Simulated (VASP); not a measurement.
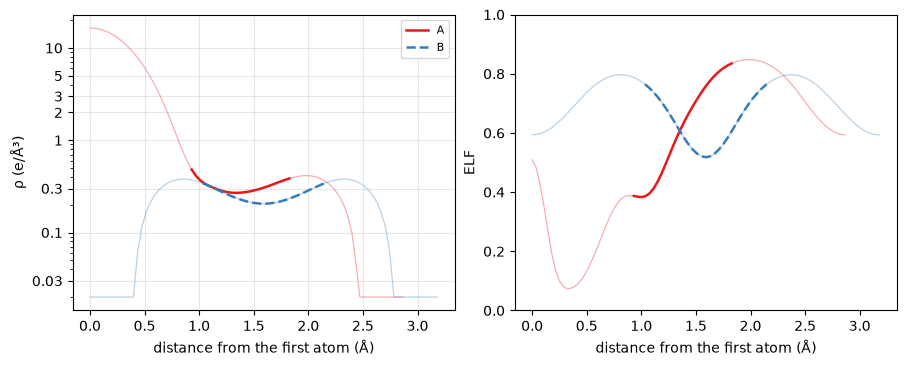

*GaSb. Valence charge density (pseudo) and electron localisation function along straight lines between neighbouring atoms. Thin, pale parts lie inside the atomic spheres.*

Space group I-4m2; a cell that goes back to a database of computed crystals (as listed there, or changed since), not necessarily the ambient phase; computed pressure about −4 GPa in this cell.

The calculation used Kohn-Sham DFT of a periodic cell, LDA, VASP PAW LDA potentials, recommended in VASP 6.6.1.

Core electrons are frozen (PAW), and the valence fields are smoothed inside the atomic spheres.

```xyz
4
Lattice="5.5069 0.0000 0.0000 0.0000 -5.5069 0.0000 0.0000 0.0000 -3.1814" Properties=species:S:1:pos:R:3 pbc="T T T"
Ga    0.0000   -2.7534   -0.7954
Ga    2.7534    0.0000   -2.3861
Sb    2.7534   -2.7534   -1.5907
Sb    0.0000    0.0000    0.0000
```

Which curve belongs to which contact (Ga–Sb and Sb–Sb)? The first atom named is at distance zero.

Answer. Curve A: Ga–Sb (2.87 Å): ρ is about 0.28 e/Å³ halfway; the ELF is about 0.65 at the midpoint. Curve B: Sb–Sb (3.18 Å): ρ at the midpoint is about 0.21 e/Å³; the ELF is about 0.50 at the midpoint.

The LDA single point behind this (2 atoms in its input) needed 14 s on one MPI rank of Intel Xeon 6975P-C (Granite Rapids). Launch command: `mpirun -np 1 vasp_std > vasp.out`. The host was shared with other jobs.
